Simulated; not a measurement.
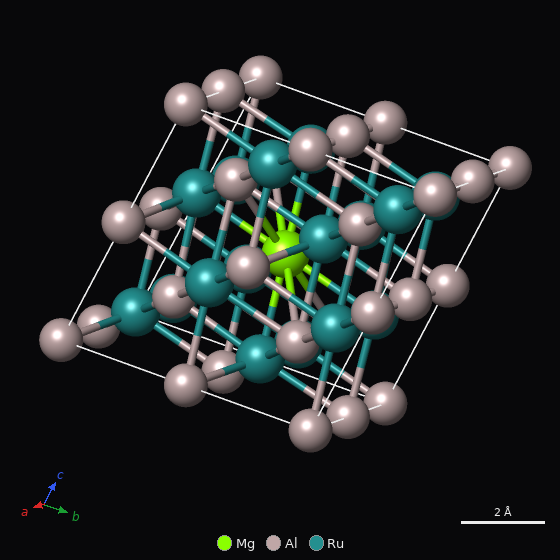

Structure drawing (ball-and-stick), viewed from a general direction. Thin lines show the supercell, with boundary atoms drawn in all their periodic places. The host is AlRu, in a cell of 32 sites, and the cell is neutral.

Q: Describe the defect.

A: Magnesium on an aluminium site (a substitutional impurity). It is bonded to eight Ru and six Al (about 2.6 Å to Ru, 3.0 Å to Al). Some metal-metal contacts may not be counted.

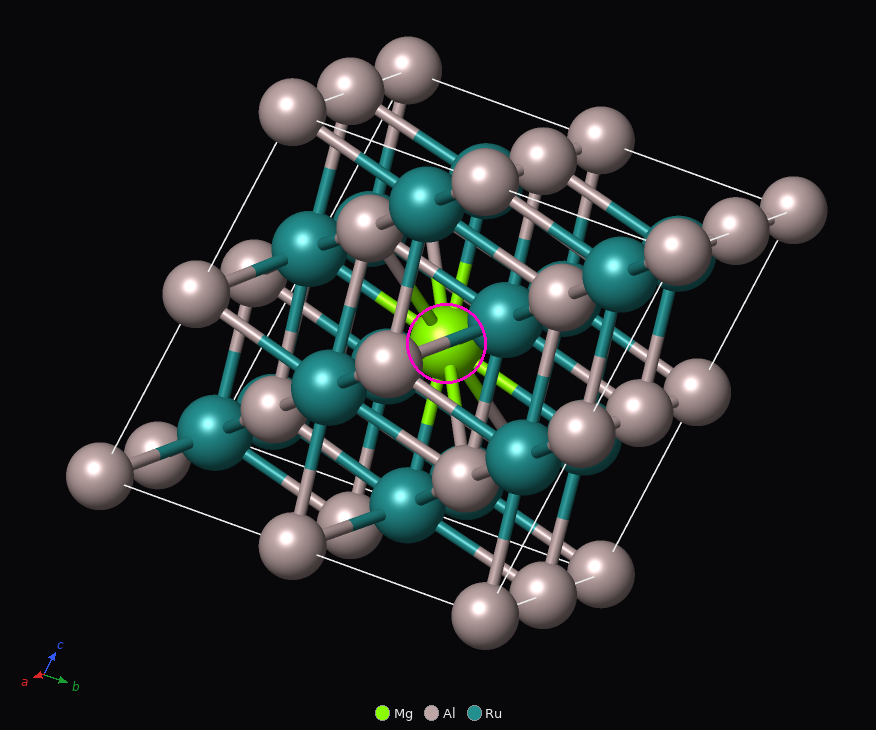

The same cell with a ring at the defect's site.

The atoms were relaxed in the host's cell with DFT PBE, scalar-relativistic, plane waves, PAW.

The PBE relaxation behind this (32 atoms in its input) took 29 s of wall time on 4 threads of Intel Xeon 6975P-C (Granite Rapids), with a peak memory of 2 GiB. The machine was shared, and the program was a development build.
